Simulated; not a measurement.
This input was run:

```yaml
crystal:
  lattice:
    - [-2.9888745628, 2.9888745628, 5.6642966801]
    - [2.9888745628, -2.9888745628, 5.6642966801]
    - [2.9888745628, 2.9888745628, -5.6642966801]
  atoms:
    - { symbol: Cd, position: [0.5, 0.5, 0.0] }
    - { symbol: Cd, position: [0.25, 0.75, 0.5] }
    - { symbol: As, position: [0.09621757, 0.125, 0.47121757] }
    - { symbol: As, position: [0.375, 0.90378243, 0.02878243] }
    - { symbol: As, position: [0.65378243, 0.625, 0.52878243] }
    - { symbol: As, position: [0.875, 0.34621757, 0.97121757] }
    - { symbol: Ge, position: [0.75, 0.25, 0.5] }
    - { symbol: Ge, position: [0.0, 0.0, 0.0] }
hamiltonian:
  xc: r2scan
  pseudopotentials: { kind: paw }
kpoints:
  mp_grid: { grid: [6, 6, 6] }
  band_path:
    path:
      - [[0.0, 0.0, 0.0], [0.0, 0.0, 0.5], [-0.1392173611, 0.1392173611, 0.5], [-0.3196086806, 0.3196086806, 0.3196086806], [0.0, 0.0, 0.0], [0.5, 0.5, -0.5], [0.3196086806, 0.6803913194, -0.3196086806], [0.0, 0.5, 0.0], [0.25, 0.25, 0.25], [0.5, 0.5, -0.1392173611], [0.5, 0.5, -0.5]]
      - [[0.0, 0.0, 0.5], [0.25, 0.25, 0.25]]
    npoints: 10
scf:
  occupations: { method: fermi_dirac, width: 0.05 }
  n_extra_bands: 20
output:
  forces: true
  stress: true
  eigenvalues: true
  fatbands: false
  write_density: true
  write_potential: true
  elf: true
  volumetric_format: npy
```

System: chalcopyrite-type CdGeAs2, space group I-42d (No. 122), 8 atoms in the primitive cell.

r2SCAN, built-in PAW, no spin polarisation, no spin-orbit coupling, 6×6×6 k mesh, 500 eV cutoff, Fermi-Dirac smearing of 0.05 eV.

What will the band structure look like? The path is Γ–X–Y–Σ–Γ–Z–Σ1–N–P–Y1–Z|X–P.

The bands leave a gap. The gap along this path is 0.10 eV and direct: both edges lie at Γ. It is not wide against the smearing used. The top valence level at Γ is a single band, not degenerate (spin aside). The top valence band spans 1.2 eV and the lowest conduction band 1.9 eV. The direct gaps are 2.25 eV at Y, 2.16 eV at Σ and 2.70 eV at N.

Spin-orbit coupling is left out, which matters for As and Ge. The PAW data sets were made with another functional. LDA, GGA and most meta-GGA functionals understate gaps. The cell is a database's computed one. In reduced coordinates of the cell that was run, X is (0, 0, 0.5), Y is (−0.139, 0.139, 0.5), Σ is (−0.32, 0.32, 0.32), Z is (0.5, 0.5, −0.5), Σ1 is (0.32, 0.68, −0.32), N is (0, 0.5, 0), P is (0.25, 0.25, 0.25) and Y1 is (0.5, 0.5, −0.139).

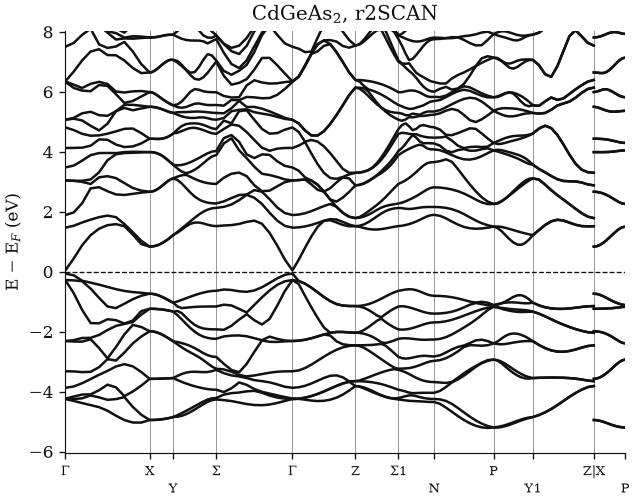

Band structure. Energies are counted from the Fermi level.

The r2SCAN band structure behind this (8 atoms in its input) took 66 s (wall time) on 4 threads of Arm Neoverse V2, with a peak memory of 2.2 GiB. The command was `dft run input.yaml --threads 4 --pin off --max-ram 11264MiB --backend cpu --events-out ev --progress --plain --runs-dir out`. The host was shared, and the program was a development build.
